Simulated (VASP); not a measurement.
## Two runs on TiO$_{2}$

System: TiO$_{2}$ (9 atoms in the cell).
Method of the first run: Kohn-Sham DFT of a periodic cell, revPBE with D3, VASP PAW PBE potentials, recommended, no spin polarisation (VASP 6.6.1).

The structure derives from a Materials Project entry. 

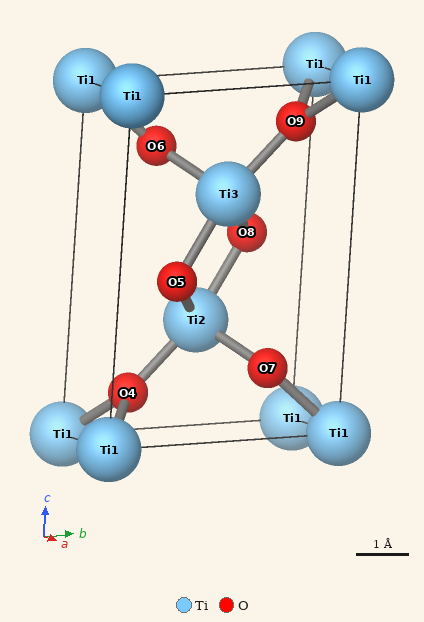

Figure 1. The input geometry (ball-and-stick view of the cell of the calculation, seen slightly off an axis; atoms are numbered from 1 in the order of the input). An atom can appear more than once, as a periodic image. Near neighbours in the periodic cell (some may lie outside the picture): Ti has 6 O at 1.95 to 1.98 Å; O has 3 Ti at 1.95 to 1.98 Å.

INCAR, the first run:
```
  PREC = Accurate
  ENCUT = 600
  EDIFF = 1E-6
  ISMEAR = -1
  SIGMA = 0.05
  LREAL = F
  LASPH = T
  NELM = 60
  ALGO = Normal
  ISIF = 3
  LWAVE = F
  LCHARG = F
  GGA = RE
  IVDW = 11
  IBRION = 2
  NSW = 40
  EDIFFG = -0.01
```

KPOINTS, the first run:
```
Automatic mesh
0
Gamma
  7 5 3
```

POSCAR, the first run:
```
TiO2
1.0
    2.9682645463      0.0000000000      0.0000000000
    0.0002080834      4.7076067549      0.0000000000
    1.4835696211      0.2423534620      7.0834647979
Ti O
3 6
Direct
    0.0033718700      0.0003888100      0.0007031900
    0.3446402100      0.4802596500      0.3169598700
    0.6617081400      0.5204743600      0.6844963600
    0.4400381600      0.1854376900      0.1285388000
    0.7779263400      0.2977287500      0.4518780700
    0.1012362400      0.3089534200      0.8062432200
    0.9064972100      0.6918369900      0.1951715700
    0.2294071500      0.7030072800      0.5495147300
    0.5680256700      0.8153000600      0.8728271800
```

Launched with:
```bash
cat potpaw_PBE.64/Ti_sv/POTCAR potpaw_PBE.64/O/POTCAR > POTCAR
mpirun -np 1 vasp_std > vasp.out
```

Hardware: 1 thread of Intel Xeon (Sapphire Rapids), 64 GiB of memory available, shared host.

OSZICAR and lines of OUTCAR (the first run):
```
N       E                     dE             d eps       ncg     rms          rms(c)
DAV:   1     0.116630728812E+04    0.11663E+04   -0.39944E+04  4558   0.217E+03
DAV:   2     0.137496465375E+03   -0.10288E+04   -0.99995E+03  4617   0.633E+02
DAV:   3    -0.886355396259E+02   -0.22613E+03   -0.22047E+03  6625   0.247E+02
DAV:   4    -0.102064037276E+03   -0.13428E+02   -0.13410E+02  6364   0.670E+01
DAV:   5    -0.102758251562E+03   -0.69421E+00   -0.69405E+00  6952   0.124E+01    0.383E+01
DAV:   6    -0.777997434393E+02    0.24959E+02   -0.17927E+02  6134   0.102E+02    0.150E+01
DAV:   7    -0.772120319611E+02    0.58771E+00   -0.28387E+01  5884   0.334E+01    0.949E+00
[...]
DAV:   3    -0.771227662205E+02    0.33037E-05   -0.13203E-04  6491   0.799E-02    0.169E-02
DAV:   4    -0.771227630329E+02    0.31876E-05   -0.20533E-05  7153   0.354E-02    0.768E-03
DAV:   5    -0.771227624526E+02    0.58032E-06   -0.46525E-06  4676   0.154E-02
  17 F= -.79873997E+02 E0= -.79873997E+02  d E =-.839575E-04
       N       E                     dE             d eps       ncg     rms          rms(c)
DAV:   1    -0.771227618571E+02    0.11757E-05   -0.57871E-03  4570   0.537E-01    0.249E-02
DAV:   2    -0.771227749590E+02   -0.13102E-04   -0.23636E-04  4690   0.103E-01    0.167E-02
DAV:   3    -0.771227713125E+02    0.36465E-05   -0.28325E-05  7278   0.381E-02    0.833E-03
DAV:   4    -0.771227703169E+02    0.99567E-06   -0.47960E-06  5147   0.155E-02
  18 F= -.79874016E+02 E0= -.79874016E+02  d E =-.195699E-04
[... from OUTCAR:]
  energy without entropy =      -77.12277032  energy(sigma->0) =      -77.12277032
 E-fermi :   5.0659     XC(G=0): -10.7733     alpha+bet :-12.9976
  external pressure =       -0.17 kB  Pullay stress =        0.00 kB
  free  energy   TOTEN  =       -79.8740161962 eV
  energy  without entropy=      -79.8740161962  energy(sigma->0) =      -79.87401620
```

The input of the second run differs as follows (lines with − go, lines with + come):
```diff
+  ALGO = Fast
+  EDIFFG = -0.02
+  IVDW = 13
+  NSW = 60
-  ALGO = Normal
-  IVDW = 11
-  NSW = 40
-  EDIFFG = -0.01
-Automatic mesh
+k-points
```

What does this change do to the results?

The total energies belong to different models, so their difference says nothing on which is more stable or more accurate. The gap on the mesh goes from 2.24 to 2.30 eV. The volume per atom goes from 11.05 to 10.91 Å³. The SCF takes 122 iterations over all geometry steps against 138.

OSZICAR and lines of OUTCAR (the second run):
```
N       E                     dE             d eps       ncg     rms          rms(c)
DAV:   1     0.116630728812E+04    0.11663E+04   -0.39944E+04  4558   0.217E+03
DAV:   2     0.137496465375E+03   -0.10288E+04   -0.99995E+03  4617   0.633E+02
DAV:   3    -0.886355396259E+02   -0.22613E+03   -0.22047E+03  6625   0.247E+02
DAV:   4    -0.102064037276E+03   -0.13428E+02   -0.13410E+02  6364   0.670E+01
DAV:   5    -0.102758251562E+03   -0.69421E+00   -0.69405E+00  6952   0.124E+01    0.383E+01
RMM:   6    -0.767203789271E+02    0.26038E+02   -0.15374E+02  6383   0.636E+01    0.108E+01
RMM:   7    -0.764056582879E+02    0.31472E+00   -0.13106E+01  5980   0.212E+01    0.866E+00
[...]
       N       E                     dE             d eps       ncg     rms          rms(c)
DAV:   1    -0.770736680430E+02    0.46830E-03   -0.97217E-02  4946   0.314E+00    0.910E-02
RMM:   2    -0.770741881418E+02   -0.52010E-03   -0.69167E-03  5792   0.597E-01    0.538E-02
RMM:   3    -0.770742929407E+02   -0.10480E-03   -0.17481E-03  6743   0.255E-01    0.257E-02
RMM:   4    -0.770743254966E+02   -0.32556E-04   -0.50910E-04  7374   0.114E-01    0.110E-02
RMM:   5    -0.770743361061E+02   -0.10610E-04   -0.14486E-04  7659   0.561E-02    0.605E-03
RMM:   6    -0.770743398465E+02   -0.37404E-05   -0.46382E-05  7265   0.287E-02    0.377E-03
RMM:   7    -0.770743411279E+02   -0.12814E-05   -0.16778E-05  6403   0.174E-02    0.123E-03
RMM:   8    -0.770743416020E+02   -0.47418E-06   -0.59714E-06  4825   0.116E-02
  12 F= -.80619039E+02 E0= -.80619039E+02  d E =-.141694E-03
[... from OUTCAR:]
  energy without entropy =      -77.07434160  energy(sigma->0) =      -77.07434160
 E-fermi :   5.1499     XC(G=0): -10.8330     alpha+bet :-13.1628
  external pressure =        0.22 kB  Pullay stress =        0.00 kB
  free  energy   TOTEN  =       -80.6190389307 eV
  energy  without entropy=      -80.6190389306  energy(sigma->0) =      -80.61903893
```

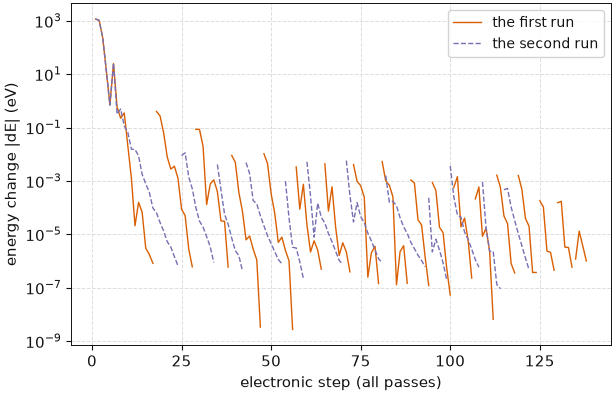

Figure 2. Convergence of the two runs: energy change |dE| against the electronic step. A break in a curve parts two SCF passes. The first run takes 138 steps in all, and the second run takes 122.

The two runs side by side:

| quantity | the first run | the second run |
| --- | --- | --- |
| outcome | converged | converged |
| free energy per atom (eV) | −8.8749 | −8.9577 |
| gap on the mesh (eV) | 2.24 | 2.30 |
| pressure (GPa) | −0.02 | 0.02 |
| volume per atom (Å³) | 11.05 | 10.91 |
| largest force (eV/Å) | 0.007 | 0.011 |
| SCF iterations | 138 | 122 |
| irreducible k-points | 53 | 53 |

Wall time of the runs with 9 atoms in the input: revPBE+D4 cell relaxation, 25 min; revPBE+D3 cell relaxation, 28 min. They ran on one MPI rank of Intel Xeon Platinum 8488C (Sapphire Rapids). Each time covers all that its run computed. The machines were shared, so the times are rough.
